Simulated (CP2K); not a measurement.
## A series of single points on GaAs

System: GaAs (2 atoms in the cell).
Method: Kohn-Sham DFT of a periodic cell, PBE, GTH-PBE with UZH-TZVP basis, no spin polarisation (CP2K 2026.2).

The 6 runs differ only in the geometry, by an even scaling of the cell at fixed fractional positions. The structure derives from a Materials Project entry.

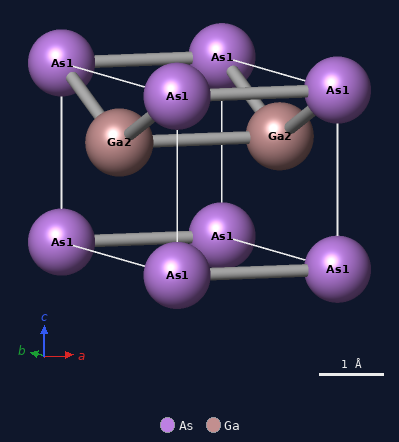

Figure 1. The structure of run 4 (ball-and-stick view of the cell of the calculation, seen slightly off an axis; atoms are numbered from 1 in the order of the input).

## Input of run 4
```
&GLOBAL
  PROJECT gaas_eos
  RUN_TYPE ENERGY_FORCE
  PRINT_LEVEL LOW
&END GLOBAL
&FORCE_EVAL
  METHOD QS
  STRESS_TENSOR ANALYTICAL
  &DFT
    BASIS_SET_FILE_NAME BASIS_MOLOPT_UZH
    POTENTIAL_FILE_NAME POTENTIAL_UZH
    WFN_RESTART_FILE_NAME previous-RESTART.kp
    &MGRID
      CUTOFF 450
      REL_CUTOFF 60
      NGRIDS 5
    &END MGRID
    &QS
      METHOD GPW
      EPS_DEFAULT 1.0E-10
    &END QS
    &KPOINTS
      SCHEME MONKHORST-PACK 10 5 9
      GAMMA_CENTERED T
      SYMMETRY T
      SYMMETRY_BACKEND SPGLIB
    &END KPOINTS
    &SCF
      SCF_GUESS RESTART
      EPS_SCF 1.0E-6
      MAX_SCF 100
      ADDED_MOS 10
      CHOLESKY OFF
      EPS_EIGVAL 1.0E-7
      &DIAGONALIZATION ON
        ALGORITHM STANDARD
      &END DIAGONALIZATION
      &MIXING ON
        METHOD BROYDEN_MIXING
        ALPHA 0.4
        BETA 1.5
        NBUFFER 8
      &END MIXING
      &SMEAR ON
        METHOD FERMI_DIRAC
        ELECTRONIC_TEMPERATURE 580.23
      &END SMEAR
    &END SCF
    &XC
      &XC_FUNCTIONAL
        &GGA_X_PBE
        &END GGA_X_PBE
        &GGA_C_PBE
        &END GGA_C_PBE
      &END XC_FUNCTIONAL
    &END XC
    &PRINT
      &KPOINTS ON
      &END KPOINTS
      &MULLIKEN ON
      &END MULLIKEN
      &MO ON
        ENERGIES T
        OCCUPATION_NUMBERS T
        &EACH
          QS_SCF 0
        &END EACH
        ADD_LAST NUMERIC
      &END MO
    &END PRINT
  &END DFT
  &SUBSYS
    &CELL
      A 2.6927791653 0.0000000000 0.0000000000
      B 0.0000000000 5.3043762223 0.0000000000
      C 0.0000000000 0.0000000000 2.8407899486
      PERIODIC XYZ
    &END CELL
    &COORD
      SCALED
      As  0.0000000000 0.0000000000 0.0006130000
      Ga  0.0000000000 0.5000000000 0.6493870000
    &END COORD
    &KIND As
      BASIS_SET TZVP-MOLOPT-PBE-GTH-q5
      POTENTIAL GTH-PBE-q5
    &END KIND
    &KIND Ga
      BASIS_SET TZVP-MOLOPT-PBE-GTH-q13
      POTENTIAL GTH-PBE-q13
    &END KIND
    &PRINT
      &ATOMIC_COORDINATES ON
      &END ATOMIC_COORDINATES
      &CELL ON
      &END CELL
    &END PRINT
  &END SUBSYS
  &PRINT
    &FORCES ON
    &END FORCES
    &STRESS_TENSOR ON
    &END STRESS_TENSOR
  &END PRINT
&END FORCE_EVAL
```

Command:
```bash
OMP_NUM_THREADS=1 cp2k.psmp -i gaas_eos.inp -o gaas_eos.out
```

Run 3 differs from it as follows:
```diff
-      A 2.6927791653 0.0000000000 0.0000000000
-      B 0.0000000000 5.3043762223 0.0000000000
-      C 0.0000000000 0.0000000000 2.8407899486
+      A 2.6571090161 0.0000000000 0.0000000000
+      B 0.0000000000 5.2341113102 0.0000000000
+      C 0.0000000000 0.0000000000 2.8031591608
```

## Results, with one run withheld

| run | volume per atom (Å³) | free energy per atom, from the lowest run given (meV) | pressure (GPa) |
| --- | --- | --- | --- |
| 1 | 18.697 | 17.35 | 4.88 |
| 2 | 19.095 | 7.32 | 3.23 |
| 3 | 19.493 | ? | ? |
| 4 | 20.288 | 0.00 | −0.78 |
| 5 | 20.686 | 3.29 | −1.85 |
| 6 | 21.084 | 9.09 | −2.80 |

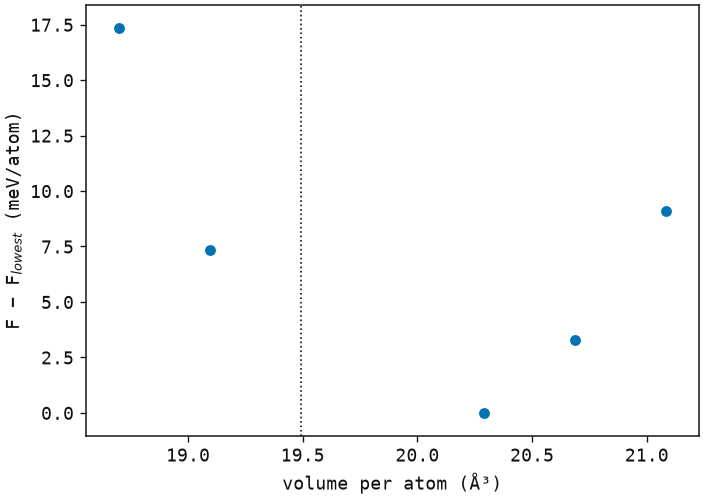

Figure 2. Free energy per atom of the runs given; the dotted line marks run 3.

Fit the runs given and predict run 3.

A cubic polynomial in V^(−2/3) (the Birch–Murnaghan form), fitted to the 5 runs given, misses them by at most 0.07 meV per atom. With x = V^(−2/3) − 0.13602 Å⁻², it reads F = −0.88696 + 196.48 x + 4.5953e+05 x² + 4.171e+06 x³ (meV per atom). At run 3 it gives 1.47 meV per atom, and the run itself gives 1.19. The slope of the fit gives a pressure −dF/dV of 1.61 GPa there, and the run prints 1.74 GPa. The two needn't agree exactly: the fit is approximate, and the printed stress carries an error of its own. The fit has its minimum at 19.981 Å³ per atom, where V d²F/dV² gives 60.1 GPa. Cell shape and fractional positions are held, so this is the stiffness under even scaling; the relaxed bulk modulus wasn't computed.

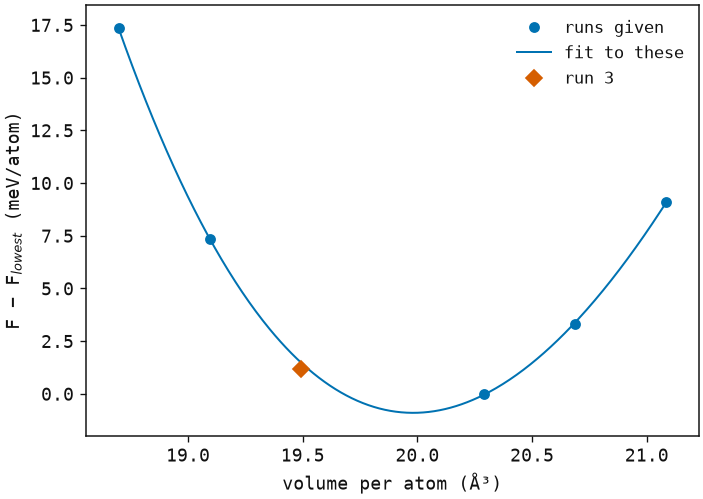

Figure 3. The fit and the withheld run.

## Some lines of the output (run 3)
```
[...]
 CELL| Volume [angstrom^3]:                                            38.985229
 CELL_REF| Volume [angstrom^3]:                                        38.985229
                        Smear method:                                FERMI_DIRAC
  Step     Update method      Time    Convergence         Total energy    Change
  Fermi energy:                                                 0.22010663619135
  Total energy:                                               -80.90095694525277
  Total energy (extrapolated to T->0):                        -80.90081129718287
 MO| E(Fermi):            0.220107 a.u.          5.989406 eV
 MO| Band gap:            0.070821 a.u.          1.927126 eV
 MO| Band gap:            0.073160 a.u.          1.990790 eV
 MO| Band gap:            0.106812 a.u.          2.906507 eV
 MO| Band gap:            0.112746 a.u.          3.067985 eV
```

Run times: 6 timed runs behind this (PBE single point; inputs of 2 atoms) needed 55 to 89 s of wall time each (median 64 s), on one thread of Arm Neoverse N1. The hosts were shared with other jobs, which can slow a run.
